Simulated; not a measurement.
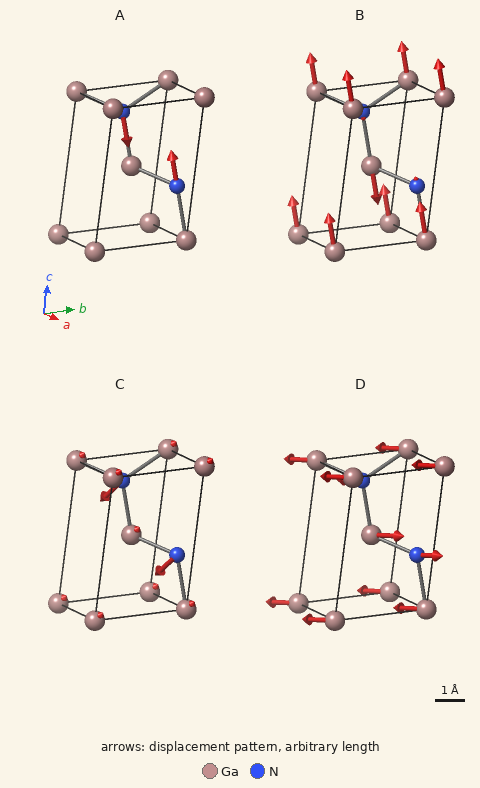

Four modes of crystalline GaN at the zone centre of a doubled cell, in no order (one member of each degenerate set). The red arrows are the displacements of the atoms (eigenvector over the root of the mass), of arbitrary overall length and sign. The picture is a ball-and-stick view of the cell of the calculation, seen slightly off an axis.

Computed with DFT PBE, scalar-relativistic, plane waves, PAW. Set-up: plane-wave cutoff 420 eV; k-point mesh 12 × 12 × 10; occupations gaussian; smearing width 0.05 eV; no spin polarisation.

Frequencies are those without the non-analytic (LO–TO) term.

**Rank the modes by frequency, softest first.**

D (134 cm⁻¹), B (325 cm⁻¹), C (516 cm⁻¹), A (657 cm⁻¹). D, doubly degenerate: All motion is along [1 1 0] of the drawn cell; atoms of one kind move against one another, with no net shift of any sublattice; it mainly bends the Ga–N bonds; the kinetic energy is shared as Ga 89 %, N 11 %. B, non-degenerate: All motion is along [1 1 −3] of the drawn cell; atoms of one kind move against one another, with no net shift of any sublattice; it stretches short Ga–N bonds (1.97 Å). C, triply degenerate: The N sublattice moves against the Ga sublattice, along [1 1 1] of the drawn cell; the kinetic energy is shared as N 83 %, Ga 17 %. A, non-degenerate: The Ga atoms hardly move; all motion is along [1 1 −3] of the drawn cell; atoms of one kind move against one another, with no net shift of their sublattice; it stretches short Ga–N bonds (1.97 Å).

Cost: the PBE phonon run behind this took 3.1 min of wall time on 2 threads of Arm Neoverse V2, with a peak memory of 1.1 GiB. Launch command: `dft run input.yaml --threads 2 --pin off --max-ram 5120MiB --backend cpu --events-out ev --progress --plain --runs-dir out`. The host was shared, and the program was a development build.
